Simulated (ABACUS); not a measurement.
## Electronic-structure run of RuSi (part 2 of 2)

The same run, continued: RuSi (P2₁3, 8 atoms in the cell); Kohn-Sham DFT of a periodic cell, PBEsol, GBRV ultrasoft 1.5 PBEsol, no spin polarisation (ABACUS 3.10.1); cutoff 544.23 eV, 5×5×5 k-mesh, fermi-dirac of 0.05 eV. The structure derives from a Materials Project entry.

Geometry of the input (Å; fractional positions):
```
4.7086  0.0000  0.0000
0.0000  4.7086  0.0000
0.0000  0.0000  4.7086
Ru 0.1294  0.1294  0.1294
Ru 0.3706  0.8706  0.6294
Ru 0.6294  0.3706  0.8706
Ru 0.8706  0.6294  0.3706
Si 0.8376  0.8376  0.8376
Si 0.6624  0.1624  0.3376
Si 0.3376  0.6624  0.1624
Si 0.1624  0.3376  0.6624
```

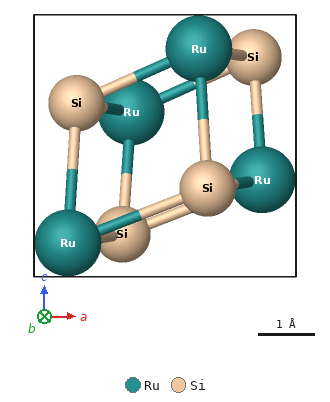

Fig. 1: The structure (ball-and-stick view of the cell of the calculation, along the b axis).

What the program printed, continued
```
----------------------------------------------------------
     Energy           Rydberg                 eV
----------------------------------------------------------
 E_KohnSham     -811.4872187508      -11040.8500291835
 E_Harris       -880.6897062841      -11982.3981754106
 E_Fermi        1.5641705172         21.2816316773
----------------------------------------------------------

 PW ALGORITHM --------------- ION=   1  ELEC=   2--------------------------------

 Density error is 17.0908421843
                          Error Threshold = 0.01
----------------------------------------------------------
     Energy           Rydberg                 eV
----------------------------------------------------------
 E_KohnSham     -812.7112448357      -11057.5037584379
 E_Harris       -724.9862210029      -9863.9435771271
 E_Fermi        1.1274623972         15.3399128832
----------------------------------------------------------

 PW ALGORITHM --------------- ION=   1  ELEC=   3--------------------------------

 Density error is 0.0746647492882
                          Error Threshold = 0.01
----------------------------------------------------------
     Energy           Rydberg                 eV
----------------------------------------------------------
 E_KohnSham     -815.6172660924      -11097.0422060391
 E_Harris       -820.3835105286      -11161.8902884326
 E_Fermi        1.3595446511         18.4975539399
----------------------------------------------------------

 PW ALGORITHM --------------- ION=   1  ELEC=   4--------------------------------

 Density error is 0.00372223309336
                          Error Threshold = 9.33309366103e-05
----------------------------------------------------------
     Energy           Rydberg                 eV
----------------------------------------------------------
 E_KohnSham     -815.6395634973      -11097.3455777961
 E_Harris       -815.0663792831      -11089.5470064793
 E_Fermi        1.3365279639         18.1843958453
----------------------------------------------------------

 PW ALGORITHM --------------- ION=   1  ELEC=   5--------------------------------

 Density error is 8.94482802675e-05
                          Error Threshold = 4.6527913667e-06
----------------------------------------------------------
     Energy           Rydberg                 eV
----------------------------------------------------------
 E_KohnSham     -815.6404130232      -11097.3571361888
 E_Harris       -815.7706620464      -11099.1292650634
 E_Fermi        1.3400193371         18.2318984146
----------------------------------------------------------

 PW ALGORITHM --------------- ION=   1  ELEC=   6--------------------------------

 Density error is 9.04048933817e-06
                          Error Threshold = 1.11810350334e-07
----------------------------------------------------------
     Energy           Rydberg                 eV
----------------------------------------------------------
 E_KohnSham     -815.6404441038      -11097.3575590624
 E_Harris       -815.5919573656      -11096.6978631447
 E_Fermi        1.3393833364         18.2232451815
----------------------------------------------------------

 PW ALGORITHM --------------- ION=   1  ELEC=   7--------------------------------

 Density error is 3.89067954238e-07
                          Error Threshold = 1.13006116727e-08
----------------------------------------------------------
     Energy           Rydberg                 eV
----------------------------------------------------------
 E_KohnSham     -815.6404459076      -11097.3575836042
 E_Harris       -815.6515860651      -11097.5091532228
 E_Fermi        1.3396307064         18.2266108222
----------------------------------------------------------

 PW ALGORITHM --------------- ION=   1  ELEC=   8--------------------------------

 Density error is 1.77694342903e-08
                          Error Threshold = 4.86334942797e-10
----------------------------------------------------------
     Energy           Rydberg                 eV
----------------------------------------------------------
 E_KohnSham     -815.6404460165      -11097.3575850857
 E_Harris       -815.6381863502      -11097.3268407490
 E_Fermi        1.3395796768         18.2259165290
----------------------------------------------------------

 PW ALGORITHM --------------- ION=   1  ELEC=   9--------------------------------

 Density error is 6.02642006467e-10
                          Error Threshold = 2.22117928629e-11
----------------------------------------------------------
     Energy           Rydberg                 eV
----------------------------------------------------------
 E_KohnSham     -815.6404460192      -11097.3575851223
 E_KS(sigma->0) -815.6400786601      -11097.3525869458
 E_Harris       -815.6400375380      -11097.3520274512
 E_band         -26.2783566932       -357.5353851044
 E_one_elec     -255.0420809890      -3470.0255312283
 E_Hartree      176.4639678637       2400.9154546352
 E_xc           -121.1337874384      -1648.1097294837
 E_Ewald        -615.9278107373      -8380.1277826926
 E_entropy(-TS) -0.0007347181        -0.0099963529
 E_descf        0.0000000000         0.0000000000
 E_exx          0.0000000000         0.0000000000
 E_Fermi        1.3395867398         18.2260126271
----------------------------------------------------------

 charge density convergence is achieved
 final etot is -11097.357585 eV
 EFERMI = 18.226012627 eV

 STATE ENERGY(eV) AND OCCUPATIONS    NSPIN == 1
 1/3 kpoint (Cartesian) = 0.0000 0.0000 0.0000 (2969 pws)
       1       -54.4924      0.0160000
       2       -54.4422      0.0160000
       3       -54.4422      0.0160000
       4       -54.4422      0.0160000
       5       -24.7541      0.0160000
       6       -24.7541      0.0160000
       7       -24.7541      0.0160000
       8       -24.5741      0.0160000
       9       -24.5741      0.0160000
      10       -24.5741      0.0160000
      11       -24.5740      0.0160000
      12       -24.4154      0.0160000
      13       -24.4154      0.0160000
      14       -24.3519      0.0160000
      15       -24.3519      0.0160000
      16       -24.3519      0.0160000
      17        5.64357      0.0160000
      18        9.78596      0.0160000
      19        9.78596      0.0160000
      20        9.78596      0.0160000
      21        12.7078      0.0160000
      22        12.7078      0.0160000
      23        12.7078      0.0160000
      24        13.5397      0.0160000
      25        13.6221      0.0160000
      26        13.6221      0.0160000
      27        13.6221      0.0160000
      28        14.4181      0.0160000
      29        14.4181      0.0160000
      30        14.4181      0.0160000
      31        14.4325      0.0160000
      32        14.4325      0.0160000
      33        15.7115      0.0160000
      34        15.7115      0.0160000
      35        15.7115      0.0160000
      36        17.6508      0.0159998
      37        17.6508      0.0159998
      38        17.6508      0.0159998
      39        17.8366      0.0159934
      40        17.8366      0.0159934
      41        19.1706    9.98181e-11
      42        19.1706    9.98181e-11
      43        19.1706    9.98181e-11
      44        21.3163    2.30431e-29
      45        21.3163    2.30431e-29
      46        21.3163    2.30431e-29
      47        22.6312    8.73178e-41
      48        22.6312    8.73178e-41
      49        23.5122    1.94529e-48
      50        23.5122    1.94529e-48
      51        23.5122    1.94529e-48
      52        23.7867    8.03004e-51
      53        25.2030    4.01033e-63
      54        25.2030    4.01033e-63

 2/3 kpoint (Cartesian) = 0.042476 0.0000 0.0000 (2998 pws)
       1       -54.4887      0.0960000
       2       -54.4523      0.0960000
       3       -54.4411      0.0960000
       4       -54.4369      0.0960000
       5       -24.7784      0.0960000
       6       -24.7605      0.0960000
       7       -24.7148      0.0960000
       8       -24.6088      0.0960000
       9       -24.5954      0.0960000
      10       -24.5790      0.0960000
      11       -24.5222      0.0960000
      12       -24.4128      0.0960000
      13       -24.4010      0.0960000
      14       -24.3630      0.0960000
      15       -24.3616      0.0960000
      16       -24.3487      0.0960000
      17        5.92902      0.0960000
      18        8.96829      0.0960000
      19        9.83851      0.0960000
      20        10.3454      0.0960000
      21        11.8765      0.0960000
      22        12.9299      0.0960000
      23        13.1321      0.0960000
      24        13.2434      0.0960000
      25        13.2855      0.0960000
      26        13.7365      0.0960000
      27        14.2723      0.0960000
      28        14.2819      0.0960000
      29        14.3832      0.0960000
      30        14.4694      0.0960000
      31        14.6197      0.0960000
      32        14.6494      0.0960000
      33        15.4221      0.0960000
      34        15.8349      0.0960000
      35        16.0473      0.0960000
      36        17.0471      0.0960000
      37        17.2399      0.0960000
      38        17.6751      0.0959984
      39        17.8293      0.0959656
      40        18.1300      0.0837255
      41        18.6843    1.00367e-05
      42        18.9818    2.61494e-08
      43        19.8339    1.03932e-15
      44        20.9472    2.21782e-25
      45        21.1963    1.52240e-27
      46        21.5134    2.67920e-30
      47        22.0357    7.78719e-35
      48        22.6677    2.52405e-40
      49        23.1252    2.68002e-44
      50        23.2891    1.01109e-45
      51        23.7230    1.72081e-49
      52        24.2609    3.66243e-54
      53        24.4802    4.55882e-56
      54        24.8057    6.78734e-59

 3/3 kpoint (Cartesian) = 0.084951 0.0000 0.0000 (2990 pws)
       1       -54.4788      0.0960000
       2       -54.4655      0.0960000
       3       -54.4384      0.0960000
       4       -54.4362      0.0960000
       5       -24.7839      0.0960000
       6       -24.7744      0.0960000
       7       -24.6703      0.0960000
       8       -24.6305      0.0960000
       9       -24.6175      0.0960000
      10       -24.6009      0.0960000
      11       -24.4653      0.0960000
      12       -24.4205      0.0960000
      13       -24.3802      0.0960000
      14       -24.3749      0.0960000
      15       -24.3737      0.0960000
      16       -24.3558      0.0960000
      17        6.73030      0.0960000
      18        7.85941      0.0960000
      19        10.0296      0.0960000
      20        10.3593      0.0960000
      21        11.7669      0.0960000
      22        12.3780      0.0960000
      23        13.2462      0.0960000
      24        13.4183      0.0960000
      25        13.6459      0.0960000
      26        13.7198      0.0960000
      27        14.2233      0.0960000
      28        14.4059      0.0960000
      29        14.4942      0.0960000
      30        14.5011      0.0960000
      31        15.0096      0.0960000
      32        15.0612      0.0960000
      33        15.5457      0.0960000
      34        15.6310      0.0960000
      35        15.9212      0.0960000
      36        16.2779      0.0960000
      37        17.1482      0.0960000
      38        17.3718      0.0960000
      39        17.9206      0.0957869
      40        18.0183      0.0945161
      41        18.4525     0.00102438
      42        18.5686    0.000101440
      43        20.2379    3.21280e-19
      44        20.7278    1.78587e-23
      45        20.8214    2.74737e-24
      46        21.2149    1.04987e-27
      47        22.6265    5.75120e-40
      48        22.9248    1.47718e-42
      49        23.1079    3.79339e-44
      50        23.3392    3.71341e-46
      51        23.7404    1.21528e-49
      52        24.1136    6.97559e-53
      53        24.6361    2.01724e-57
      54        24.6882    7.12195e-58

------------------------------------------------------------------------------------------
 TOTAL-FORCE (eV/Angstrom)
------------------------------------------------------------------------------------------
                       Ru1         0.0244034944         0.0244034944         0.0244034944
                       Ru2        -0.0244034944        -0.0244034944         0.0244034944
                       Ru3         0.0244034944        -0.0244034944        -0.0244034944
                       Ru4        -0.0244034944         0.0244034944        -0.0244034944
                       Si1         0.0152936920         0.0152936920         0.0152936920
                       Si2        -0.0152936920        -0.0152936920         0.0152936920
                       Si3         0.0152936920        -0.0152936920        -0.0152936920
                       Si4        -0.0152936920         0.0152936920        -0.0152936920
------------------------------------------------------------------------------------------

----------------------------------------------------------------
 TOTAL-STRESS (KBAR)
----------------------------------------------------------------
       -26.6795259366         0.0000000000        -0.0000000000
         0.0000000000       -26.6795259366         0.0000000000
        -0.0000000000        -0.0000000000       -26.6795259366
----------------------------------------------------------------
 TOTAL-PRESSURE: -26.679526 KBAR

 --------------------------------------------
 !FINAL_ETOT_IS -11097.3575851223049540 eV
 --------------------------------------------
```

Key numbers

```csv
quantity,value
outcome,converged
space group (tolerance 0.01 Å),P2₁3 (198)
electrons treated,80
free energy,−11097.3576 eV
Fermi energy of the self-consistent step,18.226 eV
gap on the k-point mesh,0.26 eV
pressure,−2.67 GPa
largest force (length of the vector),0.042 eV/Å
wall time,99 s (CPU time 6.6 min)
peak memory,1.3 GiB
```

Hardware used: 4 MPI ranks of Intel Xeon Platinum 8259CL (Skylake/Cascade Lake). The host was shared with other jobs.
